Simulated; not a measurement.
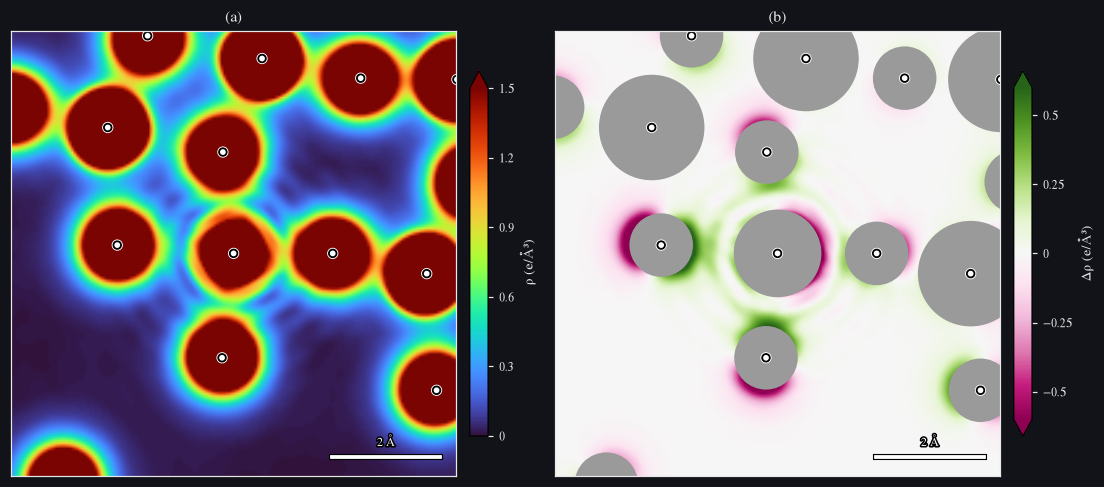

A point defect in TiO2, in a 48-site supercell (relaxed): (a) valence pseudo-density and (b) its difference from the perfect crystal, on a plane through the defect site (centre) and two of its neighbours; periodic copies of the defect may show near the edges. Circles mark nuclei; grey discs cover the cores in (b).

Host space group C2/m; k mesh 2×2×1, Gaussian smearing of 0.05 eV; spin-polarised. The host cell comes from a database of computed structures, not from a measurement. Periodic copies of the defect are only 7.5 Å apart, so its states may overlap. The defect started at one place with small seeded moments; other sites and spin states weren't tried.

Level of theory: DFT PBE, scalar-relativistic, plane waves, PAW.

> Which defect is it: a titanium vacancy, Ge on a titanium site or interstitial H?

Ge on a titanium site: the site holds an atom whose density differs from that of its host twins. Counted by group, the number of valence electrons is unchanged (the map also holds the semicore shells that the PAW files keep).

Run times: 3 timed runs behind this (inputs of 48 atoms) took 14 s to 3.2 min of wall time each, on 4 threads of Arm Neoverse V1. Launch command: `dft run input.yaml --threads 4 --pin off --max-ram 10240MiB --backend cpu --events-out ev --progress --plain --runs-dir out`. The machines were shared, so the times are rough. The program was a development build.
